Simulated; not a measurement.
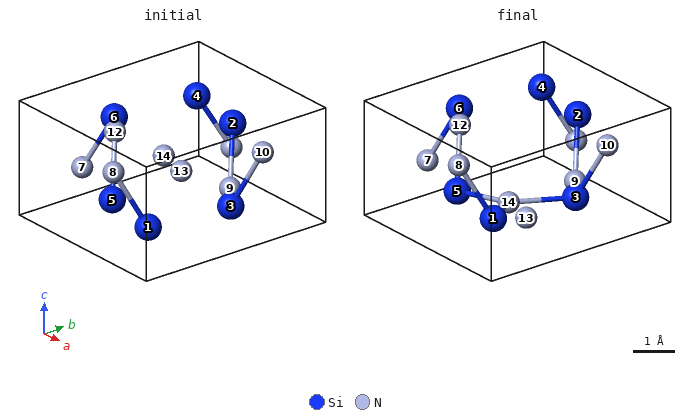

The structure of a crystal of Si3N4 (set up in P6_3) before (left) and after (right) a relaxation, at one scale.

Style: ball-and-stick. Shown: the cell of the calculation, from a free direction.

These are results of an electronic-structure code, DFT, r2SCAN, plane-wave PAW, default files, scalar-relativistic, not measurements. (plane-wave cutoff 500 eV; k-point mesh 4 × 4 × 10; occupations fermi dirac; smearing width 0.01 eV; no spin polarisation; atoms relaxed in a fixed cell; force threshold 0.02 eV/Å; at most 60 steps)

Summarise the run.

Answer. The largest moves, 1.19 Å, are those of N atoms. Largest moves by element: N 1.19 Å, Si 0.22 Å. The cell stays as it was. Some distances before and after: N–Si 2.287 → 3.377 Å, N–Si 2.229 → 1.727 Å, N–Si 1.772 → 1.734 Å, N–Si 1.699 → 1.734 Å. New near contacts form: N–Si (2.23 → 1.73 Å). Bond angles that change, for instance: Si–N–Si 125.4° → 123.1°, Si–N–Si 120.9° → 123.1°. The space group (tolerance 0.01 Å) goes from P6_3 (No. 173) to P6_3/m (No. 176). Over 9 accepted moves (10 points after the start) the energy falls by 797 meV per atom. Largest force component: 2.3 eV/Å at the start, 0.0039 eV/Å at the end. 1 step only repeated the SCF at the same geometry.

Time and hardware: the run behind this (14 atoms in its input) needed 2.7 min of wall time on 4 threads of Arm Neoverse N1, with a peak memory of 0.96 GiB. Launch command: `dft run input.yaml --threads 4 --pin off --max-ram 8192MiB --backend cpu --events-out ev --progress --plain --runs-dir out`. The host was shared, and the program was a development build.
